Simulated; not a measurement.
```cif
data_structure
_symmetry_space_group_name_H-M 'P 1'
_symmetry_Int_Tables_number 1
_cell_length_a 5.6907
_cell_length_b 5.6907
_cell_length_c 5.6877
_cell_angle_alpha 90.000
_cell_angle_beta 90.000
_cell_angle_gamma 90.000
_cell_volume 184.19
loop_
_atom_site_label
_atom_site_type_symbol
_atom_site_fract_x
_atom_site_fract_y
_atom_site_fract_z
_atom_site_occupancy
Cu1 Cu 0.00000 0.50000 0.00000 1
Cu2 Cu 0.00000 0.00000 0.50000 1
Cu3 Cu 0.50000 0.00000 0.00000 1
Cu4 Cu 0.50000 0.50000 0.50000 1
Al1 Al 0.25000 0.75000 0.25000 1
Al2 Al 0.25000 0.25000 0.75000 1
Al3 Al 0.75000 0.25000 0.25000 1
Al4 Al 0.75000 0.75000 0.75000 1
Al5 Al 0.25000 0.25000 0.25000 1
Al6 Al 0.25000 0.75000 0.75000 1
Al7 Al 0.75000 0.75000 0.25000 1
Al8 Al 0.75000 0.25000 0.75000 1
```

Space group Fm-3m (the run itself found I4/mmm); a cell that goes back to a database of computed crystals (as listed there, or changed since), not necessarily the ambient phase.

Level of theory: Kohn-Sham DFT of a periodic cell, PBEsol with D4, built-in PAW.

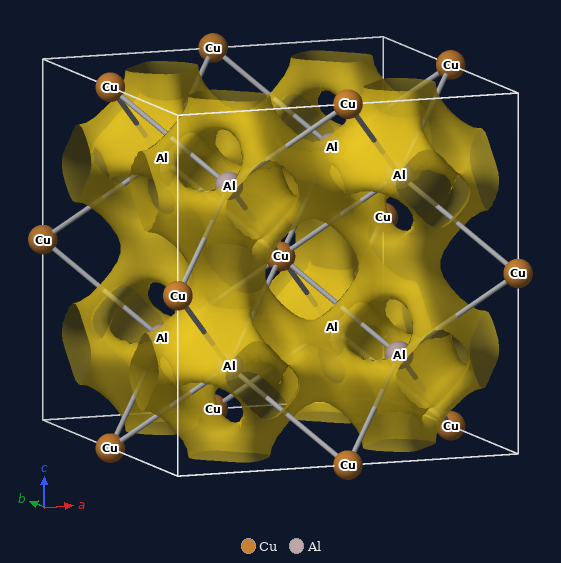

Al₂Cu. Isosurface of the electron localisation function at 0.55 (yellow), seen slightly off an axis. Only the valence region is drawn (cores and ρ < 0.01 e/Å³ removed). Sticks mark near contacts.

**What do the ELF domains correspond to?**

The surface consists of one network that runs through the whole crystal, counted in one cell of 12 atoms. Any copies at cell faces, edges or corners count once. Profiles from the grid: Al–Cu (2.46 Å): the ELF peaks at about 0.70 between the atoms.

**Does the calculation make it a metal, or give it a gap?**

It is metallic or semimetallic at this level of theory: no gap opens.

The PBEsol+D4 cell relaxation behind this (3 atoms in its input) took 11 s of wall time on 2 threads of Arm Neoverse V2, with a peak memory of 0.37 GiB. Launch command: `dft run input.yaml --threads 2 --pin off --max-ram 5632MiB --backend cpu --events-out ev --progress --plain --runs-dir out`. The host was shared, and the program was a development build.
